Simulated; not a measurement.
**ZrTiN$_{2}$: density, localisation and related maps**

Input file:

```
crystal:
  lattice:
    - [1.5417824531, 0.8901485143, 5.0136704097]
    - [-1.5417824531, 0.8901485143, 5.0136704097]
    - [0.0, -1.7802970287, 5.0136704097]
  atoms:
    - { symbol: Zr, position: [0.5, 0.5, 0.5] }
    - { symbol: Ti, position: [0.0, 0.0, 0.0] }
    - { symbol: "N", position: [0.256326, 0.256326, 0.256326] }
    - { symbol: "N", position: [0.743674, 0.743674, 0.743674] }
hamiltonian:
  xc: pbe
  pseudopotentials: { kind: paw }
kpoints:
  mp_grid: { grid: [10, 10, 10] }
scf:
  occupations: { method: fermi_dirac, width: 0.05 }
output:
  forces: true
  stress: true
  eigenvalues: true
  write_density: true
  write_potential: true
  elf: true
  volumetric_format: npy
```

Command:

```sh
dft run input.yaml --threads 2 --pin off --max-ram 5120MiB --backend cpu --events-out ev --progress --plain --runs-dir out
```

Below, planes, directions and counts refer to the conventional cell (a = 3.08 Å, b = 3.08 Å, c = 15.04 Å, α = 90.00°, β = 90.00°, γ = 120.00°).

Space group R-3m; a cell that goes back to a database of computed crystals (as listed there, or changed since), not necessarily the ambient phase; computed pressure about 15 GPa in this cell.

Theory: Kohn-Sham DFT of a periodic cell, PBE, built-in PAW.

The density is the valence pseudo-density of a PAW calculation; it isn't the true density close to the nuclei.

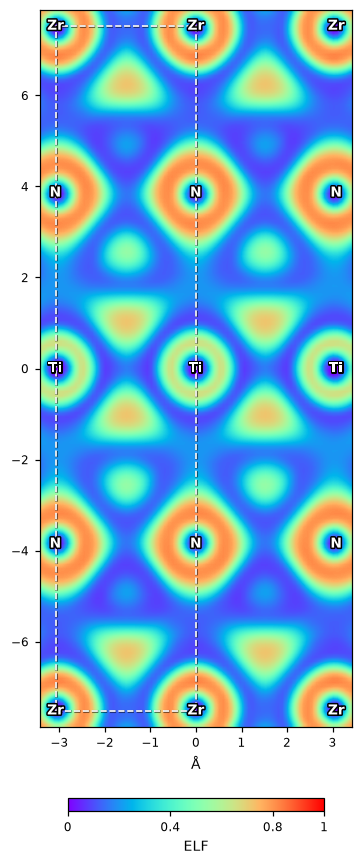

Figure 1. Electron localisation function on the (010) plane of the conventional cell.

What does the map show?

The section cuts through Zr, Ti and N sites.
Atoms just off the plane (Zr, 0.9 Å away, Ti, 0.9 Å away and N, 0.9 Å away) can leave unmarked features too.
Zr–Zr (3.08 Å): the ELF is about 0.15 at the midpoint; no shared electron pair shows on this line.
The features right at Zr and Ti lie inside the PAW spheres, where the map follows smoothed inner orbitals and isn't to be read closely.

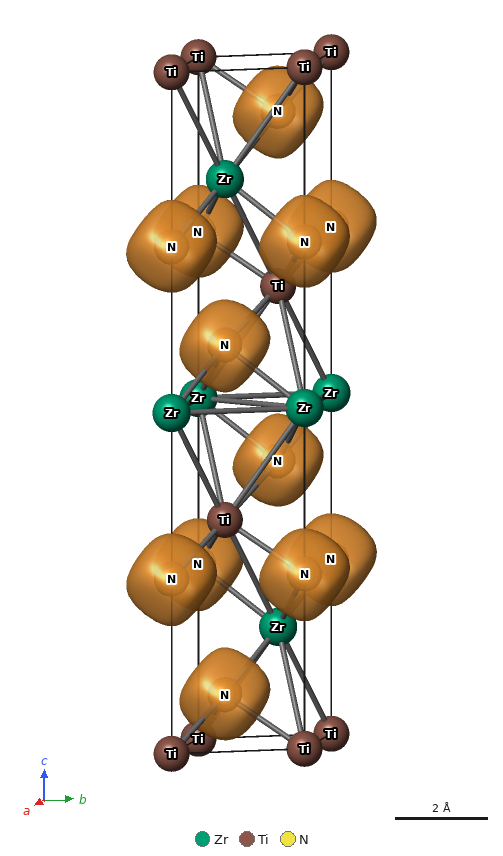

Figure 2. Isosurface of the electron localisation function at 0.6 (orange), seen slightly off an axis. Only the valence region is drawn (cores and ρ < 0.01 e/Å³ removed). Sticks mark near contacts.

Where are the electrons localised?

The ELF exceeds this value in six regions wrapped around N (the valence shell of each), counted in one cell of 12 atoms. Regions shared between cells count once. Profiles from the grid: Ti–N (2.12 Å): the ELF peaks at about 0.80 in the valence shell of N, 0.7 Å from its nucleus, and is about 0.20 at the midpoint: no localised pair shows between them. Zr–N (2.23 Å): the ELF peaks at about 0.80 in the valence shell of N, 0.6 Å from its nucleus, and drops to about 0.15 between the two atoms; no shared electron pair shows on this line.

Metal or insulator at this level of theory?

It has no gap at the Fermi level in this calculation; for some compounds with open d or f shells that is a failure of the functional, or of the magnetic order tried, and not a property.

The PBE single point behind this (4 atoms in its input) took 3 s on 2 threads of Arm Neoverse V2, with a peak memory of 0.4 GiB. The host was shared, and the program was a development build.
